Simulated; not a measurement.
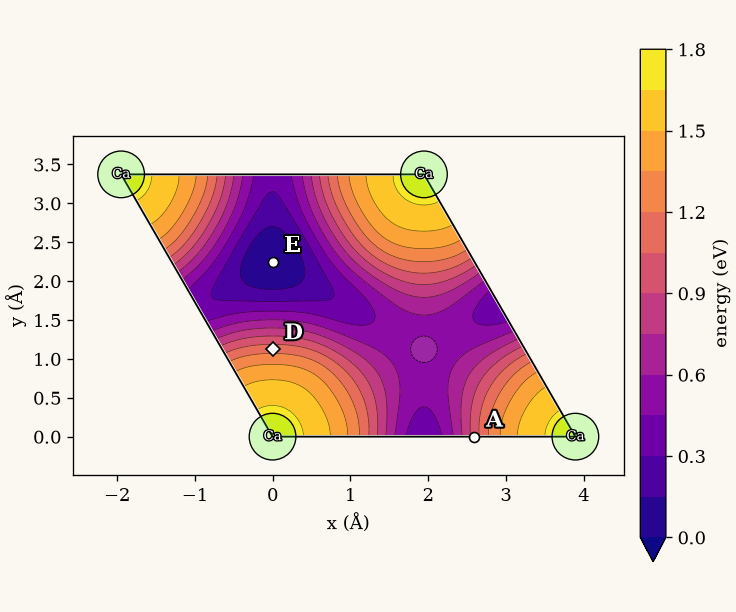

F on a CaSi₂(001) slab cut from the P-3m1 phase (6 atoms of substrate and one adsorbate in a 1 × 1 cell). One F atom a 1 × 1 cell is placed over a mesh of places on the rigid (0 0 1) surface, and only its height is relaxed. Places are given modulo a cell vector. The map is drawn in real space over the plane of the surface. The scan uses a 6 × 6 grid. All energies are given in eV relative to the lowest grid point. With one adsorbate in each 1 × 1 cell, its nearest image is 3.9 Å away, so neighbouring adsorbates interact. The calculation used DFT PBE, scalar-relativistic, plane waves, PAW.

In the figure: filled contours, labelled circles for the atoms of the top layer and small ones for the second layer, the outline of one cell of the plane, lettered points. Between grid points the surface is interpolated.

Q: Rank the lettered points by energy, lowest first.

A: E (0.00 eV), A (0.97 eV), D (1.13 eV).

Q: What kind of point is each of A, D, E: minimum, saddle, maximum or slope?

A: A: on a slope; D: on a slope; E: minimum. (In these two coordinates alone; a stationary point may lie a little off the grid point.)
